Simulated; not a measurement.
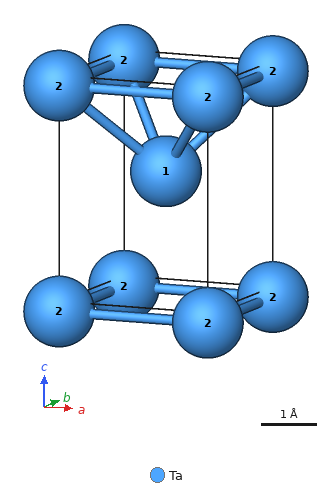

Fig. 1: The structure (ball-and-stick view of the cell of the calculation, seen slightly off an axis; atoms are numbered from 1 in the order of the input). An atom can appear more than once, as a periodic image.

**Run report: Ta, single-point calculation**

Ta (2 atoms in the cell), computed with DFT PBEsol, scalar-relativistic, plane waves, PAW, no spin polarisation.

The structure derives from an entry of the Crystallography Open Database. It belongs to a series of runs on one base structure; here: mode 6 (135.8 1/cm) frozen in, largest displacement +0.188 A. Figures and captions count atoms from 1; the log counts them from 0 in places.

## Log
```
Engine: dft, x86_64-unknown-linux-gnu
Pseudopotentials: kind: paw
Pseudopotential: Ta, paw, valence charge 13, recommended cutoff 420 eV (normal), Ta.paw
Functional definition: PBEsol
  exchange = pbesol_x
  correlation = pbesol_c
Crystal: 2 atoms, lattice volume = 37.576 Å³
Basis set: ecut = 420 eV, 699 PW (Γ), exchange–correlation on 40×40×60 points (8 copies of the dense FFT grid, shifted against one another)
Bands: 17, of which v1, the nominal top of the filled ones, is band 13 counted from 1 (12 counted from 0)
Symmetry: 16 space group operations
Space group: P4/nmm (ITA 129), of the structure as read, at distance tolerance 3.3e-5 Å
k-points: 315 of 3072
Non-local potential: Ta, projectors of the file, l = 0: 3, l = 1: 2, l = 2: 2, l = 3: 1
PAW form: soft (Blöchl's): semilocal exchange-correlation on the pseudo side does not see the compensation charge
PAW frozen core: Ta, regenerated for the run's functional, and the local potential with it (the file was generated under x = pbe(κ = 0.804, μ = 0.2195149727645171), c = pbe(β = 0.06672455060314922))
PAW one-centre angular grid: Ta, 590 points (default); XC on 64 Gauss nodes
Initial density: superposition of atomic densities (neutral atoms: chi_scale 0, normalization atom), corrected by the library's trained network
Initial wavefunctions: pseudopotential atomic-orbital guess
Functional: x = pbesol(κ = 0.804, μ = 0.12345679012345678), c = pbesol(β = 0.046)
SCF iter   1: F=—  HF=-19611.841346 eV  |F-HF|=—  |Δ(HF+E_count)|=         —  Δρ=8.18e-3  dr2=4.56e-2  ethr=1.77e-3  ⟨swp⟩=5.1  Hψ=24042  notcnv=0
preconditioner: auto → none  [metal: Δε(μ)=0.002 eV  Ē_g=4.513 eV  σ=0.150 eV  W_gap=0.01  n_scr=6 (ndim 8)  ℏωp=19.2 eV  f_vac=0.000  D(μ)=2.80/eV (n_scr^D=36)  sad-step TF]
SCF iter   2: F=—  HF=-19611.833891 eV  |F-HF|=—  |Δ(HF+E_count)|=   7.46e-3  Δρ=4.80e-3  dr2=1.71e-2  ethr=1.75e-4  ⟨swp⟩=1.0  Hψ=7880  notcnv=0
SCF iter   3: F=—  HF=-19611.829601 eV  |F-HF|=—  |Δ(HF+E_count)|=   4.29e-3  Δρ=4.11e-4  dr2=6.43e-5  ethr=6.57e-5  ⟨swp⟩=2.0  Hψ=6913  notcnv=0
SCF iter   4: F=—  HF=-19611.829587 eV  |F-HF|=—  |Δ(HF+E_count)|=   1.39e-5  Δρ=1.15e-4  dr2=7.64e-6  ethr=2.47e-7  ⟨swp⟩=2.0  Hψ=8810  notcnv=0
SCF iter   5: F=—  HF=-19611.829585 eV  |F-HF|=—  |Δ(HF+E_count)|=   1.68e-6  Δρ=2.54e-5  dr2=1.16e-7  ethr=2.94e-8  ⟨swp⟩=2.1  Hψ=7368  notcnv=0
SCF iter   6: F=-19611.829585 eV  HF=-19611.829585 eV  |F-HF|=6.56e-9  |Δ(HF+E_count)|=   4.20e-9  Δρ=7.13e-6  dr2=1.38e-8  ethr=3.85e-10  ⟨swp⟩=9.6  Hψ=35674  notcnv=0
SCF 1 converged in 6 iterations: F = -19611.829585 eV  dr2 = 1.38e-8
  greatest PAW one-centre occupation: 1.000 electrons in one spin orbital (limit 2), on the Ta atom at site 1 (counted from 0), in its partial waves of l = 0
SCF converged after 6 iterations
Free energy (F): -19611.829585 eV
Harris-Foulkes:  -19611.829585 eV  (|F-HF|=6.56e-9)
Internal energy: -19611.797723 eV  (E = F + TS)
E sigma→0 (E₀):  -19611.813654 eV
Entropy (-TS):   -0.031862 eV (-15.931 meV/atom)
Fermi energy:    18.004562 eV
--- Per-component energies (eV) ---
  E_band       = -234.320480
  E_kinetic    = 732.520461
  E_local      = -1226.473098  (includes V_loc(G=0)·N_el)
  E_nonlocal   = 35.551611
  E_hartree    = 430.629870
  E_xc         = -433.535533
  E_vxc        = -407.039945  (∫ρ·V_xc dr)
  E_paw        = -16545.105791  (= ΣΔE_a)
  E_vpaw       = -230.141112  (= ΣTr[D̂ρ^β])
  E_aug_tail   = 0.000308  (compensation charges beyond the density's cutoff)
  E_ewald      = -2605.812845
  E_core_change = 0.427293  (= ΣΔE_core)
  E_smearing   = -0.031862  (= −TS)
  E_closure    = 0.000000  (closes the sum)
  Σ components = -19611.829585   (vs F -19611.829585, Δ=0.00e0)
--- Forces (eV/Å), atoms counted from 1 ---
  atom   1  Ta    -3.67673761     0.00000000     0.00000000
  atom   2  Ta     3.67673761    -0.00000000     0.00000000
  max |Σ_I F_I| component: 4.44e-16 eV/Å
--- Stress (GPa, compression-positive) ---
        2.206218      -0.000000       0.000000
       -0.000000       4.343353       0.000000
        0.000000       0.000000       4.343353
  P = ⅓ Tr σ = 3.6310 GPa (36.310 kbar)
--- Band table (eV; the first three rows and the last of 315) ---
  k-point 0: bands = ["-49.5476", "-49.3499", "-16.5503", "-16.0315", "-16.0315", "-15.5072", "-15.4441", "-15.4441", "9.9044", "13.5163", "14.1537", "18.3785", "18.3785", "18.7043", "19.5791", "20.8278", "23.6030"]
  k-point 1: bands = ["-49.5466", "-49.3510", "-16.5394", "-16.0281", "-16.0281", "-15.5215", "-15.4479", "-15.4479", "9.9944", "13.5428", "14.1862", "18.4252", "18.4252", "18.6188", "19.3779", "20.8478", "23.3742"]
  k-point 2: bands = ["-49.5436", "-49.3540", "-16.5080", "-16.0185", "-16.0185", "-15.5622", "-15.4583", "-15.4583", "10.2596", "13.6055", "14.2798", "18.3854", "18.5636", "18.5636", "18.8391", "20.9048", "22.8530"]
  k-point 314: bands = ["-49.3884", "-49.3884", "-16.5839", "-16.5839", "-15.9373", "-15.9373", "-15.8820", "-15.8820", "15.0097", "15.0097", "16.2541", "16.2541", "17.4804", "17.4804", "20.3416", "20.3416", "24.3838"]
```

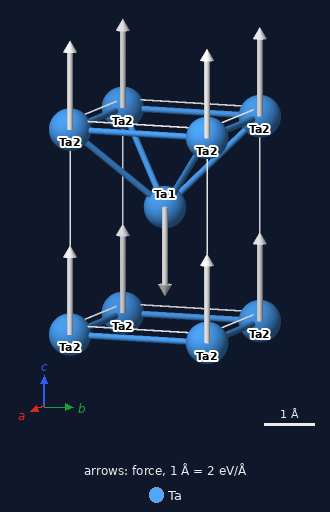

Fig. 2: Forces on the atoms as white arrows (ball-and-stick view of the cell of the calculation, seen slightly off an axis; atoms are numbered from 1 in the order of the input). The largest act on Ta1, Ta2 (3.68 eV/Å). The geometry is not a stationary point of this energy.

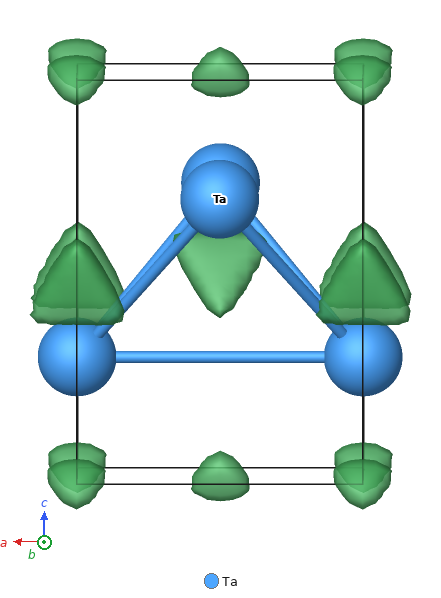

Fig. 3: Isosurface of the ELF at 0.55 (green), seen at an oblique angle. Core shells and regions of very low density are left out. Sticks mark near contacts. The outline is the cell set on symmetry axes. Values along some short contacts: Ta–Ta (2.73 Å): the ELF is about 0.30 at the midpoint (no localised pair between them). Ta–Ta (2.98 Å): the ELF is about 0.35 at the midpoint; no localised pair between them. The plotted fields are those of the smooth pseudo-waves, so they aren't physical inside the PAW spheres.

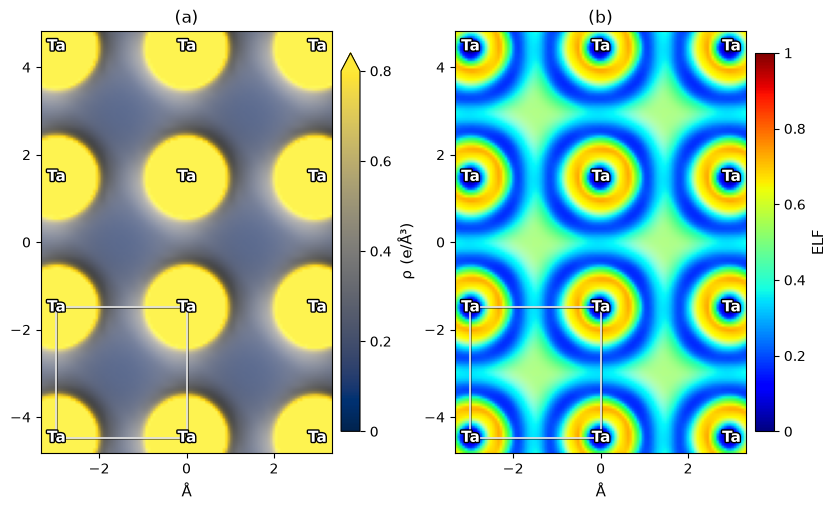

Fig. 4: (a) valence charge density (pseudo); (b) ELF on the (001) plane of the conventional cell. Ta–Ta (2.98 Å): the density is about 0.28 e/Å³ at the midpoint; the ELF is about 0.35 at the midpoint (no shared electron pair). Away from the nuclei the density in this plane falls to 0.2 e/Å³ at its lowest. The strong features right at Ta lie inside the PAW spheres (semicore, d or f shells) and say nothing about bonding.

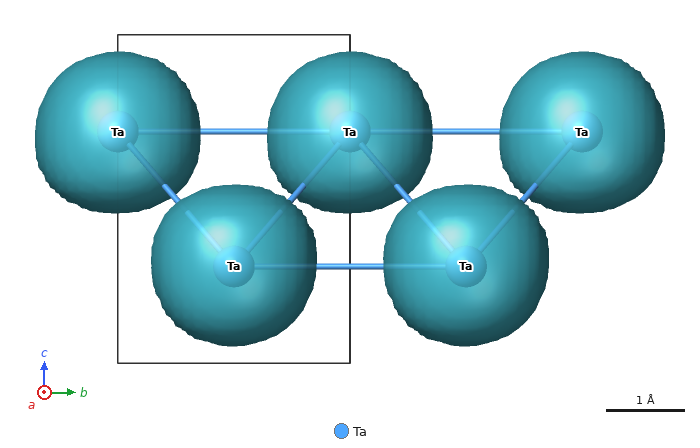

Fig. 5: Isosurface of the valence electron density at 0.5 e/Å³ (cyan), seen along the a axis. Sticks mark near contacts. The outline is the cell set on symmetry axes. At this value the density breaks into separate islands; it holds about 70 % of the electrons treated as valence (semicore included). It is pinched off along the Ta–Ta (2.73 Å) and Ta–Ta (2.98 Å) contacts. On the grid the lowest density along these lines, outside the cores, is 0.37 e/Å³ (Ta–Ta, 2.73 Å) and 0.28 e/Å³ (Ta–Ta, 2.98 Å).

This output came from the following input.

## Input
```yaml
crystal:
  lattice:
    - [0.0, -2.11, -2.11]
    - [0.0, 2.11, -2.11]
    - [4.22, 0.0, 0.0]
  atoms:
    - { symbol: Ta, position: [0.5, 0.5, 0.5444312796] }
    - { symbol: Ta, position: [0.0, 0.0, -0.0444312796] }
basis:
  ecutwfc: 420
kpoints:
  mp_grid: { grid: [16, 16, 12] }
hamiltonian:
  xc: pbesol
scf:
  occupations: { method: gaussian, width: 0.15 }
output:
  forces: true
  stress: true
  eigenvalues: true
  write_density: true
  write_potential: true
  elf: true
  volumetric_format: npy
```

Launched with:
```bash
dft run input.yaml --threads 2 --pin off --max-ram 5120MiB --backend cpu --events-out ev --progress --plain --runs-dir out
```

## Key numbers

```csv
quantity,value
outcome,converged
space group (tolerance 0.01 Å),P4/nmm (129)
electrons treated,26
free energy,−19611.8296 eV
Fermi energy,18.005 eV
gap on the k-point mesh,none (metallic)
pressure,3.63 GPa
largest force (length of the vector),3.677 eV/Å
hardware,"2 threads of Intel Xeon @ 2.50GHz (Skylake/Cascade Lake), 192 GiB of memory available, shared host"
wall time,9.8 s (CPU time 18 s)
peak memory,0.5 GiB
```

## Remarks

Spin–orbit coupling is left out, which matters for Ta.
